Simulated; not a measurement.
Field-gradient calculation, with input and output: In26SbAs27 (part 2 of 3)

Continued. System: In26SbAs27 (defect cell, 54 atoms in the cell). Method: DFT, PBE, plane waves, PAW, spin-polarised; cutoff 420 eV, 2×2×2 k-mesh, Fermi–Dirac smearing of 0.01 eV, collinear spins. The structure derives from an entry of the Crystallography Open Database. Some settings of this run were made unusual or wrong on purpose.

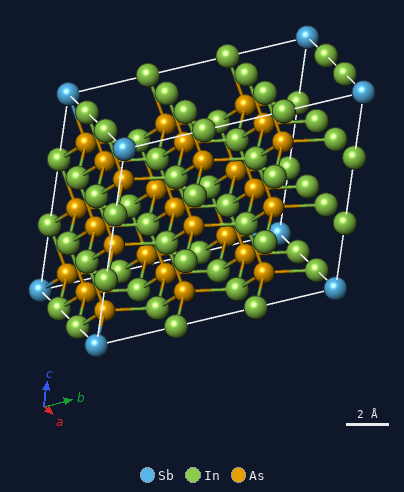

*The input geometry (ball-and-stick view of the cell of the calculation, seen slightly off an axis).*

### Output, continued
```
--- Forces (eV/Å), atoms counted from 1 ---
  atom   1  Sb    -0.00000000     0.00000000    -0.00000000
  atom   2  In     0.09931491     0.09931491    -0.13940363
  atom   3  In    -0.09931491    -0.09931491    -0.13940363
  atom   4  In     0.09931491    -0.13940363     0.09931491
  atom   5  In     0.00985124    -0.00985124    -0.00985124
  atom   6  In     0.13940363    -0.09931491     0.09931491
  atom   7  In    -0.09931491    -0.13940363    -0.09931491
  atom   8  In     0.13940363     0.09931491    -0.09931491
  atom   9  In     0.02211212    -0.02211212    -0.02211212
  atom  10  In    -0.13940363     0.09931491     0.09931491
  atom  11  In    -0.00985124     0.00985124    -0.00985124
  atom  12  In    -0.09931491     0.13940363     0.09931491
  atom  13  In    -0.00985124    -0.00985124     0.00985124
  atom  14  In     0.00985124     0.00985124     0.00985124
  atom  15  In     0.00000000    -0.00000000     0.02087958
  atom  16  In    -0.09931491     0.09931491     0.13940363
  atom  17  In     0.00000000     0.02087958    -0.00000000
  atom  18  In    -0.02087958    -0.00000000    -0.00000000
  atom  19  In    -0.13940363    -0.09931491    -0.09931491
  atom  20  In     0.09931491     0.13940363    -0.09931491
  atom  21  In    -0.02211212     0.02211212    -0.02211212
  atom  22  In     0.09931491    -0.09931491     0.13940363
  atom  23  In     0.02087958    -0.00000000    -0.00000000
  atom  24  In     0.00000000    -0.02087958     0.00000000
  atom  25  In    -0.02211212    -0.02211212     0.02211212
  atom  26  In     0.00000000    -0.00000000    -0.02087958
  atom  27  In     0.02211212     0.02211212     0.02211212
  atom  28  As     0.32376817     0.32376817     0.32376817
  atom  29  As    -0.00000000     0.00000000     0.03213772
  atom  30  As    -0.32376817    -0.32376817     0.32376817
  atom  31  As    -0.00000000     0.03213772     0.00000000
  atom  32  As    -0.03213772     0.00000000    -0.00000000
  atom  33  As    -0.02079965     0.02079965    -0.01778519
  atom  34  As    -0.32376817     0.32376817    -0.32376817
  atom  35  As    -0.02079965    -0.01778519     0.02079965
  atom  36  As     0.01778519     0.02079965     0.02079965
  atom  37  As     0.03213772    -0.00000000    -0.00000000
  atom  38  As    -0.00000000    -0.03213772     0.00000000
  atom  39  As     0.02079965    -0.02079965    -0.01778519
  atom  40  As    -0.00000000     0.00000000    -0.03213772
  atom  41  As    -0.00322274    -0.00322274    -0.00322274
  atom  42  As     0.00322274     0.00322274    -0.00322274
  atom  43  As     0.02079965    -0.01778519    -0.02079965
  atom  44  As     0.00322274    -0.00322274     0.00322274
  atom  45  As     0.01778519    -0.02079965    -0.02079965
  atom  46  As     0.32376817    -0.32376817    -0.32376817
  atom  47  As    -0.01778519    -0.02079965     0.02079965
  atom  48  As     0.02079965     0.01778519     0.02079965
  atom  49  As    -0.01778519     0.02079965    -0.02079965
  atom  50  As    -0.00322274     0.00322274     0.00322274
  atom  51  As    -0.02079965     0.01778519    -0.02079965
  atom  52  As     0.02079965     0.02079965     0.01778519
  atom  53  As    -0.02079965    -0.02079965     0.01778519
  atom  54  As    -0.00000000     0.00000000     0.00000000
  max |Σ_I F_I| component: 7.86e-16 eV/Å
--- Stress (GPa, compression-positive) ---
        4.894225      -0.000000      -0.000000
       -0.000000       4.894225       0.000000
       -0.000000       0.000000       4.894225
  P = ⅓ Tr σ = 4.8942 GPa (48.942 kbar)
--- PAW observables at the nuclei: V_zz in 10²¹ V/m², potentials from the cell's mean, atoms counted from 1 ---
  atom   1  Sb V_zz =    +0.000000   η = 0.0000   by run symmetry: forbidden   C_q = -0.0000 MHz
            electrostatic potential = -8406.856238 V   contact ρ = 1350141.334176 e/Å³   contact ρ_s (e/Å³): all electrons +12.880837, valence +12.529263
  atom   2  In V_zz =    +2.397965   η = 0.0960   by run symmetry: allowed   C_q = +44.7625 MHz
            electrostatic potential = -7936.951930 V   contact ρ = 1133014.203676 e/Å³   contact ρ_s (e/Å³): all electrons +0.355703, valence +0.353433
  atom   3  In V_zz =    +2.397965   η = 0.0960   by run symmetry: allowed   C_q = +44.7625 MHz
            electrostatic potential = -7936.951930 V   contact ρ = 1133014.203676 e/Å³   contact ρ_s (e/Å³): all electrons +0.355703, valence +0.353433
  atom   4  In V_zz =    +2.397965   η = 0.0960   by run symmetry: allowed   C_q = +44.7625 MHz
            electrostatic potential = -7936.951930 V   contact ρ = 1133014.203676 e/Å³   contact ρ_s (e/Å³): all electrons +0.355703, valence +0.353433
  atom   5  In V_zz =    -0.362893   η = 0.0000   by run symmetry: allowed   C_q = -6.7741 MHz
            electrostatic potential = -7937.012728 V   contact ρ = 1133012.273044 e/Å³   contact ρ_s (e/Å³): all electrons +0.110718, valence +0.110151
  atom   6  In V_zz =    +2.397965   η = 0.0960   by run symmetry: allowed   C_q = +44.7625 MHz
            electrostatic potential = -7936.951930 V   contact ρ = 1133014.203676 e/Å³   contact ρ_s (e/Å³): all electrons +0.355703, valence +0.353433
  atom   7  In V_zz =    +2.397965   η = 0.0960   by run symmetry: allowed   C_q = +44.7625 MHz
            electrostatic potential = -7936.951930 V   contact ρ = 1133014.203676 e/Å³   contact ρ_s (e/Å³): all electrons +0.355703, valence +0.353433
  atom   8  In V_zz =    +2.397965   η = 0.0960   by run symmetry: allowed   C_q = +44.7625 MHz
            electrostatic potential = -7936.951930 V   contact ρ = 1133014.203676 e/Å³   contact ρ_s (e/Å³): all electrons +0.355703, valence +0.353433
  atom   9  In V_zz =    -0.316601   η = 0.0000   by run symmetry: allowed   C_q = -5.9099 MHz
            electrostatic potential = -7936.995073 V   contact ρ = 1133012.282766 e/Å³   contact ρ_s (e/Å³): all electrons +0.130510, valence +0.129719
  atom  10  In V_zz =    +2.397965   η = 0.0960   by run symmetry: allowed   C_q = +44.7625 MHz
            electrostatic potential = -7936.951930 V   contact ρ = 1133014.203676 e/Å³   contact ρ_s (e/Å³): all electrons +0.355703, valence +0.353433
  atom  11  In V_zz =    -0.362893   η = 0.0000   by run symmetry: allowed   C_q = -6.7741 MHz
            electrostatic potential = -7937.012728 V   contact ρ = 1133012.273044 e/Å³   contact ρ_s (e/Å³): all electrons +0.110718, valence +0.110151
  atom  12  In V_zz =    +2.397965   η = 0.0960   by run symmetry: allowed   C_q = +44.7625 MHz
            electrostatic potential = -7936.951930 V   contact ρ = 1133014.203676 e/Å³   contact ρ_s (e/Å³): all electrons +0.355703, valence +0.353433
  atom  13  In V_zz =    -0.362893   η = 0.0000   by run symmetry: allowed   C_q = -6.7741 MHz
            electrostatic potential = -7937.012728 V   contact ρ = 1133012.273044 e/Å³   contact ρ_s (e/Å³): all electrons +0.110718, valence +0.110151
  atom  14  In V_zz =    -0.362893   η = 0.0000   by run symmetry: allowed   C_q = -6.7741 MHz
            electrostatic potential = -7937.012728 V   contact ρ = 1133012.273044 e/Å³   contact ρ_s (e/Å³): all electrons +0.110718, valence +0.110151
  atom  15  In V_zz =    +0.171529   η = 0.7515   by run symmetry: allowed   C_q = +3.2019 MHz
            electrostatic potential = -7937.022332 V   contact ρ = 1133012.481846 e/Å³   contact ρ_s (e/Å³): all electrons +0.000453, valence +0.000399
  atom  16  In V_zz =    +2.397965   η = 0.0960   by run symmetry: allowed   C_q = +44.7625 MHz
            electrostatic potential = -7936.951930 V   contact ρ = 1133014.203676 e/Å³   contact ρ_s (e/Å³): all electrons +0.355703, valence +0.353433
  atom  17  In V_zz =    +0.171529   η = 0.7515   by run symmetry: allowed   C_q = +3.2019 MHz
            electrostatic potential = -7937.022332 V   contact ρ = 1133012.481846 e/Å³   contact ρ_s (e/Å³): all electrons +0.000453, valence +0.000399
  atom  18  In V_zz =    +0.171529   η = 0.7515   by run symmetry: allowed   C_q = +3.2019 MHz
            electrostatic potential = -7937.022332 V   contact ρ = 1133012.481846 e/Å³   contact ρ_s (e/Å³): all electrons +0.000453, valence +0.000399
  atom  19  In V_zz =    +2.397965   η = 0.0960   by run symmetry: allowed   C_q = +44.7625 MHz
            electrostatic potential = -7936.951930 V   contact ρ = 1133014.203676 e/Å³   contact ρ_s (e/Å³): all electrons +0.355703, valence +0.353433
  atom  20  In V_zz =    +2.397965   η = 0.0960   by run symmetry: allowed   C_q = +44.7625 MHz
            electrostatic potential = -7936.951930 V   contact ρ = 1133014.203676 e/Å³   contact ρ_s (e/Å³): all electrons +0.355703, valence +0.353433
  atom  21  In V_zz =    -0.316601   η = 0.0000   by run symmetry: allowed   C_q = -5.9099 MHz
            electrostatic potential = -7936.995073 V   contact ρ = 1133012.282766 e/Å³   contact ρ_s (e/Å³): all electrons +0.130510, valence +0.129719
  atom  22  In V_zz =    +2.397965   η = 0.0960   by run symmetry: allowed   C_q = +44.7625 MHz
            electrostatic potential = -7936.951930 V   contact ρ = 1133014.203676 e/Å³   contact ρ_s (e/Å³): all electrons +0.355703, valence +0.353433
  atom  23  In V_zz =    +0.171529   η = 0.7515   by run symmetry: allowed   C_q = +3.2019 MHz
            electrostatic potential = -7937.022332 V   contact ρ = 1133012.481846 e/Å³   contact ρ_s (e/Å³): all electrons +0.000453, valence +0.000399
  atom  24  In V_zz =    +0.171529   η = 0.7515   by run symmetry: allowed   C_q = +3.2019 MHz
            electrostatic potential = -7937.022332 V   contact ρ = 1133012.481846 e/Å³   contact ρ_s (e/Å³): all electrons +0.000453, valence +0.000399
  atom  25  In V_zz =    -0.316601   η = 0.0000   by run symmetry: allowed   C_q = -5.9099 MHz
            electrostatic potential = -7936.995073 V   contact ρ = 1133012.282766 e/Å³   contact ρ_s (e/Å³): all electrons +0.130510, valence +0.129719
  atom  26  In V_zz =    +0.171529   η = 0.7515   by run symmetry: allowed   C_q = +3.2019 MHz
            electrostatic potential = -7937.022332 V   contact ρ = 1133012.481846 e/Å³   contact ρ_s (e/Å³): all electrons +0.000453, valence +0.000399
  atom  27  In V_zz =    -0.316601   η = 0.0000   by run symmetry: allowed   C_q = -5.9099 MHz
            electrostatic potential = -7936.995073 V   contact ρ = 1133012.282766 e/Å³   contact ρ_s (e/Å³): all electrons +0.130510, valence +0.129719
  atom  28  As V_zz =   +11.049157   η = 0.0000   by run symmetry: allowed   C_q = +83.0891 MHz
            electrostatic potential = -4514.865005 V   contact ρ = 235502.620350 e/Å³   contact ρ_s (e/Å³): all electrons +0.812207, valence +0.744772
  atom  29  As V_zz =    +2.204099   η = 0.1330   by run symmetry: allowed   C_q = +16.5747 MHz
            electrostatic potential = -4515.153330 V   contact ρ = 235497.304370 e/Å³   contact ρ_s (e/Å³): all electrons +0.206532, valence +0.193313
  atom  30  As V_zz =   +11.049157   η = 0.0000   by run symmetry: allowed   C_q = +83.0891 MHz
            electrostatic potential = -4514.865005 V   contact ρ = 235502.620350 e/Å³   contact ρ_s (e/Å³): all electrons +0.812207, valence +0.744772
  atom  31  As V_zz =    +2.204099   η = 0.1330   by run symmetry: allowed   C_q = +16.5747 MHz
            electrostatic potential = -4515.153330 V   contact ρ = 235497.304370 e/Å³   contact ρ_s (e/Å³): all electrons +0.206532, valence +0.193313
  atom  32  As V_zz =    +2.204099   η = 0.1330   by run symmetry: allowed   C_q = +16.5747 MHz
            electrostatic potential = -4515.153330 V   contact ρ = 235497.304370 e/Å³   contact ρ_s (e/Å³): all electrons +0.206532, valence +0.193313
  atom  33  As V_zz =    -0.463193   η = 0.5027   by run symmetry: allowed   C_q = -3.4832 MHz
            electrostatic potential = -4515.172001 V   contact ρ = 235496.169546 e/Å³   contact ρ_s (e/Å³): all electrons +0.071949, valence +0.069168
  atom  34  As V_zz =   +11.049157   η = 0.0000   by run symmetry: allowed   C_q = +83.0891 MHz
            electrostatic potential = -4514.865005 V   contact ρ = 235502.620350 e/Å³   contact ρ_s (e/Å³): all electrons +0.812207, valence +0.744772
  atom  35  As V_zz =    -0.463193   η = 0.5027   by run symmetry: allowed   C_q = -3.4832 MHz
            electrostatic potential = -4515.172001 V   contact ρ = 235496.169546 e/Å³   contact ρ_s (e/Å³): all electrons +0.071949, valence +0.069168
  atom  36  As V_zz =    -0.463193   η = 0.5027   by run symmetry: allowed   C_q = -3.4832 MHz
            electrostatic potential = -4515.172001 V   contact ρ = 235496.169546 e/Å³   contact ρ_s (e/Å³): all electrons +0.071949, valence +0.069168
  atom  37  As V_zz =    +2.204099   η = 0.1330   by run symmetry: allowed   C_q = +16.5747 MHz
            electrostatic potential = -4515.153330 V   contact ρ = 235497.304370 e/Å³   contact ρ_s (e/Å³): all electrons +0.206532, valence +0.193313
  atom  38  As V_zz =    +2.204099   η = 0.1330   by run symmetry: allowed   C_q = +16.5747 MHz
            electrostatic potential = -4515.153330 V   contact ρ = 235497.304370 e/Å³   contact ρ_s (e/Å³): all electrons +0.206532, valence +0.193313
  atom  39  As V_zz =    -0.463193   η = 0.5027   by run symmetry: allowed   C_q = -3.4832 MHz
            electrostatic potential = -4515.172001 V   contact ρ = 235496.169546 e/Å³   contact ρ_s (e/Å³): all electrons +0.071949, valence +0.069168
  atom  40  As V_zz =    +2.204099   η = 0.1330   by run symmetry: allowed   C_q = +16.5747 MHz
            electrostatic potential = -4515.153330 V   contact ρ = 235497.304370 e/Å³   contact ρ_s (e/Å³): all electrons +0.206532, valence +0.193313
  atom  41  As V_zz =    -0.086878   η = 0.0000   by run symmetry: allowed   C_q = -0.6533 MHz
            electrostatic potential = -4515.207414 V   contact ρ = 235496.051342 e/Å³   contact ρ_s (e/Å³): all electrons +0.008984, valence +0.008616
  atom  42  As V_zz =    -0.086878   η = 0.0000   by run symmetry: allowed   C_q = -0.6533 MHz
            electrostatic potential = -4515.207414 V   contact ρ = 235496.051342 e/Å³   contact ρ_s (e/Å³): all electrons +0.008984, valence +0.008616
  atom  43  As V_zz =    -0.463193   η = 0.5027   by run symmetry: allowed   C_q = -3.4832 MHz
            electrostatic potential = -4515.172001 V   contact ρ = 235496.169546 e/Å³   contact ρ_s (e/Å³): all electrons +0.071949, valence +0.069168
  atom  44  As V_zz =    -0.086878   η = 0.0000   by run symmetry: allowed   C_q = -0.6533 MHz
            electrostatic potential = -4515.207414 V   contact ρ = 235496.051342 e/Å³   contact ρ_s (e/Å³): all electrons +0.008984, valence +0.008616
  atom  45  As V_zz =    -0.463193   η = 0.5027   by run symmetry: allowed   C_q = -3.4832 MHz
            electrostatic potential = -4515.172001 V   contact ρ = 235496.169546 e/Å³   contact ρ_s (e/Å³): all electrons +0.071949, valence +0.069168
  atom  46  As V_zz =   +11.049157   η = 0.0000   by run symmetry: allowed   C_q = +83.0891 MHz
            electrostatic potential = -4514.865005 V   contact ρ = 235502.620350 e/Å³   contact ρ_s (e/Å³): all electrons +0.812207, valence +0.744772
  atom  47  As V_zz =    -0.463193   η = 0.5027   by run symmetry: allowed   C_q = -3.4832 MHz
            electrostatic potential = -4515.172001 V   contact ρ = 235496.169546 e/Å³   contact ρ_s (e/Å³): all electrons +0.071949, valence +0.069168
  atom  48  As V_zz =    -0.463193   η = 0.5027   by run symmetry: allowed   C_q = -3.4832 MHz
            electrostatic potential = -4515.172001 V   contact ρ = 235496.169546 e/Å³   contact ρ_s (e/Å³): all electrons +0.071949, valence +0.069168
  atom  49  As V_zz =    -0.463193   η = 0.5027   by run symmetry: allowed   C_q = -3.4832 MHz
            electrostatic potential = -4515.172001 V   contact ρ = 235496.169546 e/Å³   contact ρ_s (e/Å³): all electrons +0.071949, valence +0.069168
  atom  50  As V_zz =    -0.086878   η = 0.0000   by run symmetry: allowed   C_q = -0.6533 MHz
            electrostatic potential = -4515.207414 V   contact ρ = 235496.051342 e/Å³   contact ρ_s (e/Å³): all electrons +0.008984, valence +0.008616
  atom  51  As V_zz =    -0.463193   η = 0.5027   by run symmetry: allowed   C_q = -3.4832 MHz
            electrostatic potential = -4515.172001 V   contact ρ = 235496.169546 e/Å³   contact ρ_s (e/Å³): all electrons +0.071949, valence +0.069168
  atom  52  As V_zz =    -0.463193   η = 0.5027   by run symmetry: allowed   C_q = -3.4832 MHz
            electrostatic potential = -4515.172001 V   contact ρ = 235496.169546 e/Å³   contact ρ_s (e/Å³): all electrons +0.071949, valence +0.069168
  atom  53  As V_zz =    -0.463193   η = 0.5027   by run symmetry: allowed   C_q = -3.4832 MHz
            electrostatic potential = -4515.172001 V   contact ρ = 235496.169546 e/Å³   contact ρ_s (e/Å³): all electrons +0.071949, valence +0.069168
  atom  54  As V_zz =    +0.000000   η = 0.0000   by run symmetry: forbidden   C_q = +0.0000 MHz
            electrostatic potential = -4515.199528 V   contact ρ = 235496.077646 e/Å³   contact ρ_s (e/Å³): all electrons -0.013337, valence -0.013330
--- Band table (eV; the first three rows and the last of 6) ---
```

Cost: of two timed runs behind this (inputs of 54 atoms), the shorter needed 2.1 min of wall time and the longer 4.5 min, on 4 threads of Arm Neoverse V1. Launch command: `dft run input.yaml --threads 4 --pin off --max-ram 8192MiB --backend cpu --events-out ev --progress --plain --runs-dir out`. The hosts were shared, so the times are rough. The program was a development build.
